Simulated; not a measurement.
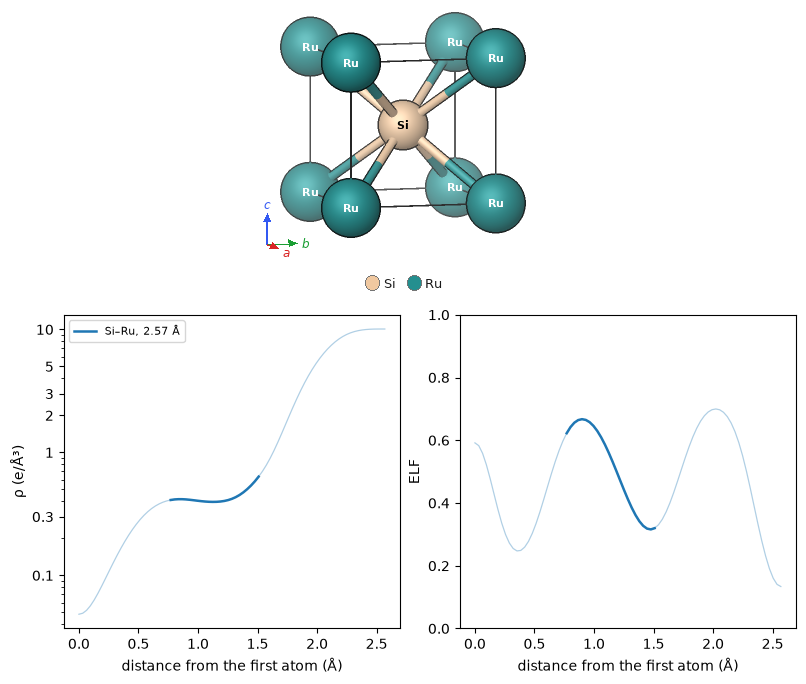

SiRu. Valence pseudo-density and electron localisation function along straight lines between neighbouring atoms. Thin, pale parts lie inside the atomic spheres. The structure is drawn too.

Space group P4/mmm; a structure from a database of computed crystals, not necessarily the ambient phase; changed on purpose from its base cell (biaxial strain in the a-b plane, c and atoms relaxed: +2.0 %); computed pressure about −7 GPa in this cell; computed without spin polarisation.

Theory: DFT PBE, scalar-relativistic, plane waves, PAW.

Core electrons are frozen (PAW), and the valence fields are smoothed inside the atomic spheres.

What can be read from the curves?

Answer. Si–Ru (2.57 Å): the density is about 0.42 e/Å³ at the midpoint; the ELF peaks at about 0.65 in the valence shell of Si, 0.9 Å from its nucleus, and is about 0.40 at the midpoint.

Run time: the PBE cell relaxation behind this (2 atoms in its input) took 82 s (wall time) on one thread (processor not recorded). Launch command: `dft run input.yaml --threads 1 --pin off --max-ram 1331MiB --backend cpu --events-out ev --progress --plain --runs-dir out`. The program was a development build.
